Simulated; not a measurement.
**GeSi26C27: geometry relaxation (part 4 of 4)**

The same run, continued: GeSi26C27 (defect cell, 54 atoms in the cell); DFT PBE, scalar-relativistic, plane waves, PAW, no spin polarisation; cutoff 420 eV, 2×2×2 k-mesh, Gaussian smearing of 0.02 eV. The structure derives from a Materials Project entry. It belongs to a series of runs on one base structure; here: Ge_Si, charge +0, atoms relaxed at the host's cell.

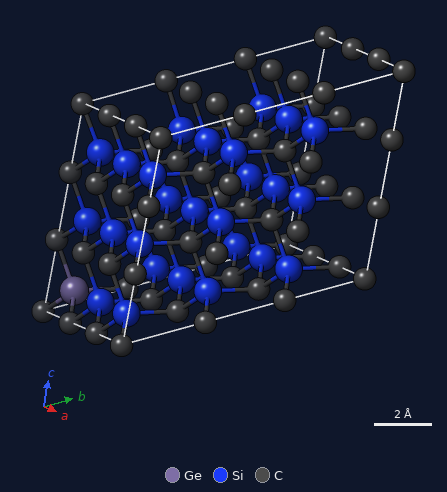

**Figure 1.** The geometry at step 5 of the log (ball-and-stick view of the cell of the calculation, seen slightly off an axis).

**Input file**
```yaml
crystal:
  lattice:
    - [0.0, 6.5695889114, 6.5695889114]
    - [6.5695889114, 0.0, 6.5695889114]
    - [6.5695889114, 6.5695889114, 0.0]
  atoms:
    - { symbol: Ge, position: [0.0833333333, 0.0833333333, 0.0833333333] }
    - { symbol: Si, position: [0.0833333333, 0.0833333333, 0.4166666667] }
    - { symbol: Si, position: [0.0833333333, 0.0833333333, 0.75] }
    - { symbol: Si, position: [0.0833333333, 0.4166666667, 0.0833333333] }
    - { symbol: Si, position: [0.0833333333, 0.4166666667, 0.4166666667] }
    - { symbol: Si, position: [0.0833333333, 0.4166666667, 0.75] }
    - { symbol: Si, position: [0.0833333333, 0.75, 0.0833333333] }
    - { symbol: Si, position: [0.0833333333, 0.75, 0.4166666667] }
    - { symbol: Si, position: [0.0833333333, 0.75, 0.75] }
    - { symbol: Si, position: [0.4166666667, 0.0833333333, 0.0833333333] }
    - { symbol: Si, position: [0.4166666667, 0.0833333333, 0.4166666667] }
    - { symbol: Si, position: [0.4166666667, 0.0833333333, 0.75] }
    - { symbol: Si, position: [0.4166666667, 0.4166666667, 0.0833333333] }
    - { symbol: Si, position: [0.4166666667, 0.4166666667, 0.4166666667] }
    - { symbol: Si, position: [0.4166666667, 0.4166666667, 0.75] }
    - { symbol: Si, position: [0.4166666667, 0.75, 0.0833333333] }
    - { symbol: Si, position: [0.4166666667, 0.75, 0.4166666667] }
    - { symbol: Si, position: [0.4166666667, 0.75, 0.75] }
    - { symbol: Si, position: [0.75, 0.0833333333, 0.0833333333] }
    - { symbol: Si, position: [0.75, 0.0833333333, 0.4166666667] }
    - { symbol: Si, position: [0.75, 0.0833333333, 0.75] }
    - { symbol: Si, position: [0.75, 0.4166666667, 0.0833333333] }
    - { symbol: Si, position: [0.75, 0.4166666667, 0.4166666667] }
    - { symbol: Si, position: [0.75, 0.4166666667, 0.75] }
    - { symbol: Si, position: [0.75, 0.75, 0.0833333333] }
    - { symbol: Si, position: [0.75, 0.75, 0.4166666667] }
    - { symbol: Si, position: [0.75, 0.75, 0.75] }
    - { symbol: C, position: [0.3333333333, 0.0, 0.0] }
    - { symbol: C, position: [0.3333333333, 0.0, 0.3333333333] }
    - { symbol: C, position: [0.3333333333, 0.0, 0.6666666667] }
    - { symbol: C, position: [0.3333333333, 0.3333333333, 0.0] }
    - { symbol: C, position: [0.3333333333, 0.3333333333, 0.3333333333] }
    - { symbol: C, position: [0.3333333333, 0.3333333333, 0.6666666667] }
    - { symbol: C, position: [0.3333333333, 0.6666666667, 0.0] }
    - { symbol: C, position: [0.3333333333, 0.6666666667, 0.3333333333] }
    - { symbol: C, position: [0.3333333333, 0.6666666667, 0.6666666667] }
    - { symbol: C, position: [0.6666666667, 0.0, 0.0] }
    - { symbol: C, position: [0.6666666667, 0.0, 0.3333333333] }
    - { symbol: C, position: [0.6666666667, 0.0, 0.6666666667] }
    - { symbol: C, position: [0.6666666667, 0.3333333333, 0.0] }
    - { symbol: C, position: [0.6666666667, 0.3333333333, 0.3333333333] }
    - { symbol: C, position: [0.6666666667, 0.3333333333, 0.6666666667] }
    - { symbol: C, position: [0.6666666667, 0.6666666667, 0.0] }
    - { symbol: C, position: [0.6666666667, 0.6666666667, 0.3333333333] }
    - { symbol: C, position: [0.6666666667, 0.6666666667, 0.6666666667] }
    - { symbol: C, position: [0.0, 0.0, 0.0] }
    - { symbol: C, position: [0.0, 0.0, 0.3333333333] }
    - { symbol: C, position: [0.0, 0.0, 0.6666666667] }
    - { symbol: C, position: [0.0, 0.3333333333, 0.0] }
    - { symbol: C, position: [0.0, 0.3333333333, 0.3333333333] }
    - { symbol: C, position: [0.0, 0.3333333333, 0.6666666667] }
    - { symbol: C, position: [0.0, 0.6666666667, 0.0] }
    - { symbol: C, position: [0.0, 0.6666666667, 0.3333333333] }
    - { symbol: C, position: [0.0, 0.6666666667, 0.6666666667] }
  host:
    lattice:
      - [0.0, 2.1898629705, 2.1898629705]
      - [2.1898629705, 0.0, 2.1898629705]
      - [2.1898629705, 2.1898629705, 0.0]
    atoms:
      - { symbol: Si, position: [0.25, 0.25, 0.25] }
      - { symbol: C, position: [0.0, 0.0, 0.0] }
basis:
  ecutwfc: 420
  xc_grid: 2
kpoints:
  mp_grid: { grid: [2, 2, 2], shift: [0.0, 0.0, 0.0] }
hamiltonian:
  xc: pbe
scf:
  occupations: { method: gaussian, width: 0.02 }
output:
  forces: true
  stress: false
  eigenvalues: true
  charged_corrections: { defect_position: [0.08333333, 0.08333333, 0.08333333] }
  write_density: true
  write_potential: true
  elf: true
  volumetric_format: npy
relax:
  adjacent_minimum: "off"
  f_tol: 0.03
  max_steps: 40
```

Run as:
```bash
dft run input.yaml --threads 8 --pin off --max-ram 16384MiB --backend cpu --events-out ev --progress --plain --runs-dir out
```

**Results in brief**

```tsv
quantity	value
outcome	converged
electrons treated	226
free energy	−27610.8250 eV
Fermi energy	10.134 eV
gap on the k-point mesh	1.38 eV
final volume	567.08 Å³
largest force (length of the vector) at the end	0.010 eV/Å
hardware	8 threads of Arm Neoverse V2, 24 GiB of memory available, shared host
wall time	16 s (CPU time 2 min)
peak memory	1.8 GiB
```
